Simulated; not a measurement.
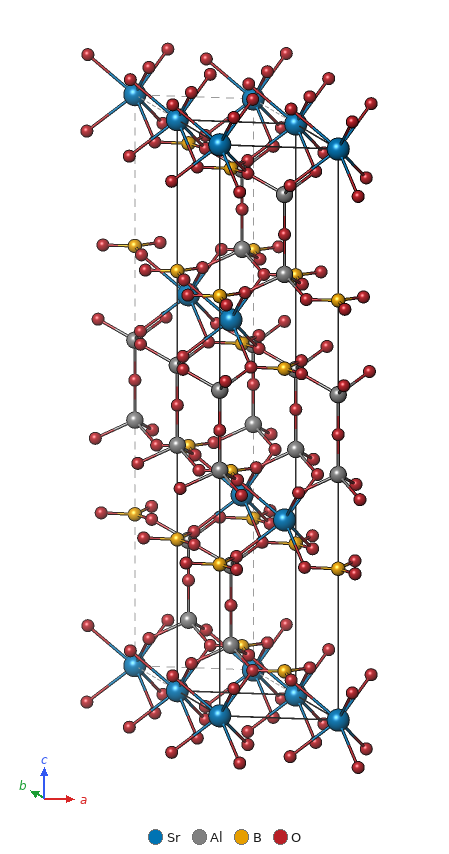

The figure gives a ball-and-stick picture of the atoms, viewed slightly off an axis. The structure is repeated 1×2×1 times; solid lines mark one conventional unit cell. Some neighbours outside the box are added.

Pairs joined by sticks: Al–O up to 2.24 Å, B–O up to 1.74 Å, O–Sr up to 3.18 Å (cut-off distances).

The composition is SrAl2B2O7.

What does the coordination shell of Al look like?

Answer. Each Al has four O in a distorted tetrahedral arrangement.

To which atoms is each B bonded?

Answer. Each B has three O in a trigonal planar arrangement.

What is the topology of the bonding, in broad terms?

Answer. With all bonds counted the structure is a three-dimensional framework. Leaving out the bonds to Sr, what remains is Al2B2O7 layers parallel to (001).

It goes back to a structure as deposited in the Crystallography Open Database. The atoms were relaxed in a fixed cell with DFT, PBE, plane-wave PAW, scalar-relativistic.

Cost: the run behind this (12 atoms in its input) took 60 s of wall time on one thread of Arm Neoverse V1. The command was `dft run input.yaml --threads 1 --pin off --max-ram 2560MiB --backend cpu --events-out ev --progress --plain --runs-dir out`. The host was shared, so the time is rough. The program was a development build.
